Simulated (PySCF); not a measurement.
# A series of single points on BeTe

System: BeTe (2 atoms in the cell).
Method: Kohn-Sham DFT of a periodic cell in Gaussian orbitals, LDA, DZVP-MOLOPT-SR/GTH-PBE, no spin polarisation (PySCF 2.14.0).

The 7 runs differ only in the geometry, by an even scaling of the cell at fixed fractional positions. The structure derives from an entry of the Crystallography Open Database.

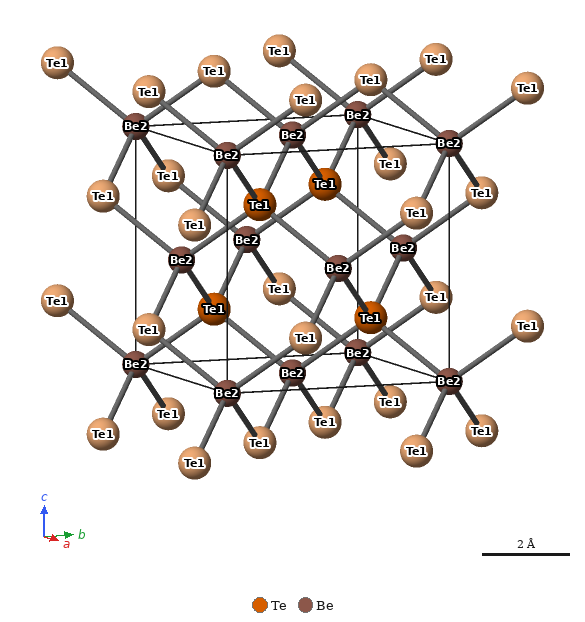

Figure 1. The structure of run 4 (ball-and-stick view of the cell 4 times as large as that of the calculation, set on its symmetry axes, seen slightly off an axis; neighbours outside the cell are drawn fainter; atoms are numbered from 1 in the order of the input). An atom can appear more than once, as a periodic image.

### Input file of run 4
```python
import json
import numpy as np
from pyscf.pbc import gto, scf, dft, df

cell = gto.Cell()
cell.basis = {'Be': 'DZVP-MOLOPT-SR-GTH-q4', 'Te': 'DZVP-MOLOPT-SR-GTH-q6'}
cell.pseudo = {'Be': 'GTH-PBE-q4', 'Te': 'GTH-PBE-q6'}
cell.fromfile('BeTe.xyz')
cell.ke_cutoff = 400  # hartree
cell.exp_to_discard = 0.02
cell.precision = 1e-08
cell.space_group_symmetry = True
cell.symmorphic = False
cell.max_memory = 5880  # MB
cell.verbose = 4
cell.build()

res = {}
kpts = cell.make_kpts([2, 2, 2], space_group_symmetry=True, time_reversal_symmetry=True)
cell.space_group_symmetry = False  # the mesh holds the operations; no search on the supercells of the integral code
mf = dft.KRKS(cell, kpts, xc='LDA_X,LDA_C_PW')
mf = mf.multigrid_numint()
mf = mf.smearing(sigma=0.00183747, method='fermi')  # hartree
mf.conv_tol = 1e-07
mf.max_cycle = 60

mf.kernel()
res.update(converged=bool(mf.converged), e_tot=mf.e_tot, nelec=cell.nelectron, nao=cell.nao, mesh=list(map(int, cell.mesh)), a=cell.lattice_vectors().tolist(), coords=cell.atom_coords().tolist(),
           mo_energy=[np.real(x).tolist() for x in mf.mo_energy], mo_occ=[np.real(x).tolist() for x in mf.mo_occ])
res.update(e_free=mf.e_free, e_zero=mf.e_zero)
res.update(kpts=kpts.kpts_scaled_ibz.tolist(), weights=kpts.weights_ibz.tolist())
res['parts'] = {k: float(np.real(v)) for k, v in mf.scf_summary.items() if np.isscalar(v)}
json.dump(res, open('results.json', 'w'))
if not mf.converged:
    raise SystemExit('SCF not converged')

print('levels (eV)')
for i, kp in enumerate(res['kpts'][:40]):
    print('k %7.4f %7.4f %7.4f  ' % tuple(kp), ' '.join('%.3f' % (x * 27.211386) for x in res['mo_energy'][i][:10]))

mf = mf.to_khf()  # unfold to the whole mesh
kpts = mf.kpts
# Mulliken populations
dm, s = np.asarray(mf.make_rdm1()), np.asarray(mf.get_ovlp())
sites = cell.aoslice_by_atom()[:, 2:]
tot = np.einsum('kij,kji->i', dm, s).real / len(kpts)
res['mulliken'] = [cell.atom_charge(i) - tot[a0:a1].sum() for i, (a0, a1) in enumerate(sites)]
print('Mulliken charges', np.round(res['mulliken'], 5))
res['done'] = True
json.dump(res, open('results.json', 'w'))
```

### File BeTe.xyz of run 4
```
2
Lattice="0.0000000000 2.7700000000 2.7700000000 2.7700000000 0.0000000000 2.7700000000 2.7700000000 2.7700000000 0.0000000000" Properties=species:S:1:pos:R:3 pbc="T T T"
Te     4.1550000000      4.1550000000      4.1550000000
Be     0.0000000000      0.0000000000      0.0000000000
```

Command:
```bash
OMP_NUM_THREADS=4 python -u run.py > log
```

Run 3 has the same physical settings and fractional positions; its lattice vectors (Å) are:
```
   0.000000    2.751409    2.751409
   2.751409    0.000000    2.751409
   2.751409    2.751409    0.000000
```

### Results, with one run withheld

```tsv
run	volume per atom (Å³)	free energy per atom, from the lowest run given (meV)	gap on the mesh (eV)
1	19.979	188.01	2.19
2	20.404	143.56	2.22
3	20.829	?	?
4	21.254	71.78	2.29
5	21.679	43.48	2.32
6	22.104	19.68	2.35
7	22.529	0.00	2.38
```

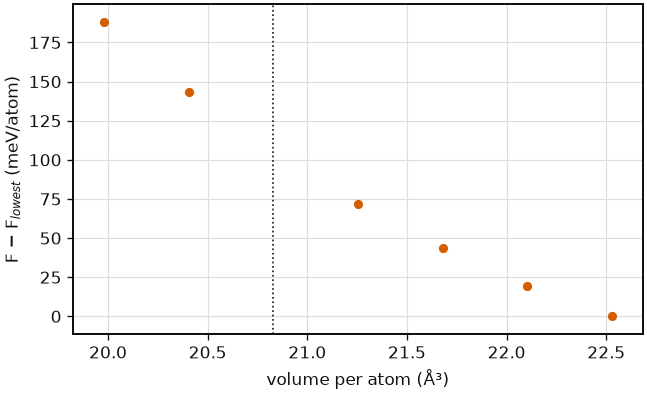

Figure 2. Free energy per atom of the runs given; the dotted line marks run 3.

Estimate the energy of run 3 from the others.

A cubic polynomial in V^(−2/3) (the Birch–Murnaghan form), fitted to the 6 runs given, misses them by under 0.01 meV per atom. With x = V^(−2/3) − 0.13017 Å⁻², it reads F = 68.995 + 17455 x + 6.4356e+05 x² − 2.6533e+05 x³ (meV per atom). At run 3 it gives 104.99 meV per atom, and the run itself gives 104.98. The fit has no minimum inside this range. The gap on the mesh goes, without turning, from 2.19 eV in run 1 to 2.38 eV in run 7; run 3 has 2.26 eV. These are gaps of this functional on this mesh, which can miss the band edges; they aren't the measured gap.

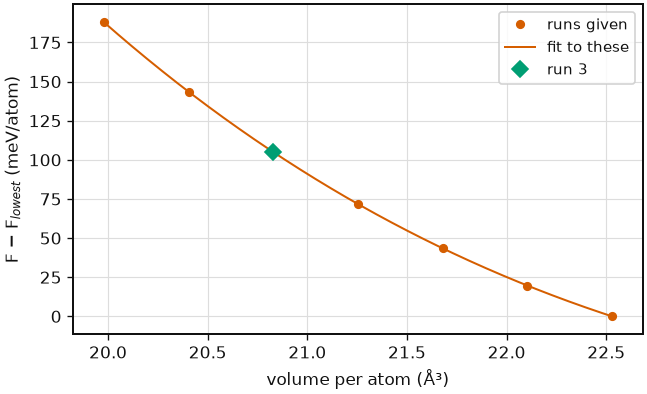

Figure 3. The fit and the withheld run.

### Output (run 3)
```
Discarded 0 diffused primitive functions, 0 contracted functions
time reversal: True
k-points in IBZ                         weights
  0:  0.000000,  0.000000,  0.000000    1/8
  1:  0.500000,  0.500000,  0.000000    3/8
  2:  0.500000,  0.500000,  0.500000    4/8

******** <class 'pyscf.pbc.scf.smearing.SmearingKsymAdaptedKRKS'> ********
method = SmearingKsymAdaptedKRKS
initial guess = minao
damping factor = 0
level_shift factor = 0
DIIS = <class 'pyscf.scf.diis.CDIIS'>
diis_start_cycle = 1
diis_space = 8
diis_damp = 0
SCF conv_tol = 1e-07
SCF conv_tol_grad = None
SCF max_cycles = 60
direct_scf = True
direct_scf_tol = 1e-13

******** PBC SCF flags ********
N kpts (BZ) = 8
N kpts (IBZ) = 3
Exchange divergence treatment (exxdiv) = ewald
    madelung (= occupied orbital energy shift) = 0.22045110974274548
    Total energy shift due to Ewald probe charge = -1/2 * Nelec*madelung = -1.10225554871
DF object = <pyscf.pbc.df.fft.FFTDF object>
XC functionals = LDA_X,LDA_C_PW
small_rho_cutoff = 0
Uniform grid, mesh = [69 69 69]
Set gradient conv threshold to 0.000316228
nelec by numeric integration = 9.998298402018948
init E= -22.8002730995666
    sigma = 0.00183747  Optimized mu = 0.278747733318  entropy = 8.36692893307e-09
nelec by numeric integration = 10.000000000007255
    Total E(T) = -22.5922852219704  Free energy = -22.5922852219857  E0 = -22.592285221978
cycle= 1 E= -22.5922852219704  delta_E= 0.208  |g|= 0.196  |ddm|= 5.29
    sigma = 0.00183747  Optimized mu = 0.28243305234  entropy = 3.03100385595e-10
nelec by numeric integration = 10.00000000001218
    Total E(T) = -22.5920516423649  Free energy = -22.5920516423655  E0 = -22.5920516423652
cycle= 2 E= -22.5920516423649  delta_E= 0.000234  |g|= 0.207  |ddm|= 1.72
    sigma = 0.00183747  Optimized mu = 0.284494074955  entropy = 6.25192431725e-09
nelec by numeric integration = 10.00000000000919
    Total E(T) = -22.6061168376717  Free energy = -22.6061168376832  E0 = -22.6061168376774
cycle= 3 E= -22.6061168376717  delta_E= -0.0141  |g|= 0.00305  |ddm|= 0.857
    sigma = 0.00183747  Optimized mu = 0.283694672389  entropy = 5.40833568363e-09
nelec by numeric integration = 10.000000000009306
    Total E(T) = -22.6061202216573  Free energy = -22.6061202216672  E0 = -22.6061202216623
cycle= 4 E= -22.6061202216573  delta_E= -3.38e-06  |g|= 0.000474  |ddm|= 0.0293
    sigma = 0.00183747  Optimized mu = 0.283728807833  entropy = 5.49271825597e-09
nelec by numeric integration = 10.000000000009305
    Total E(T) = -22.6061202979597  Free energy = -22.6061202979698  E0 = -22.6061202979647
cycle= 5 E= -22.6061202979597  delta_E= -7.63e-08  |g|= 7.52e-06  |ddm|= 0.00271
    sigma = 0.00183747  Optimized mu = 0.283726794  entropy = 5.49063025836e-09
nelec by numeric integration = 10.000000000009306
    Total E(T) = -22.6061202979677  Free energy = -22.6061202979778  E0 = -22.6061202979727
Extra cycle  E= -22.6061202979677  delta_E= -7.99e-12  |g|= 5.96e-06  |ddm|= 7.63e-05
converged SCF energy = -22.6061202979677
levels (eV)
k  0.0000  0.0000  0.0000   -92.060 -6.242 6.591 6.591 6.591 10.081 10.081 10.081 10.851 18.418
k  0.5000  0.5000  0.0000   -92.060 -4.033 0.899 3.523 3.523 8.850 9.116 17.123 17.123 21.624
k  0.5000  0.5000  0.5000   -92.060 -4.634 0.329 5.272 5.272 9.654 11.404 11.404 17.309 19.997
Mulliken charges [-0.00169  0.00169]
```

Notes: Points of doubt noted for this run: coarse mesh. The mesh needn't hold the band edges, so the true gap of this method can differ. The k-point mesh may be coarse for a cell of this size, so the results may not be converged.

Cost: 7 timed runs behind this (inputs of 2 atoms) took 3.6 to 4.5 min of wall time each (median 3.8 min), on 4 threads of Intel Xeon at 2.5 GHz (Skylake/Cascade Lake). The hosts were shared, so the times are rough.
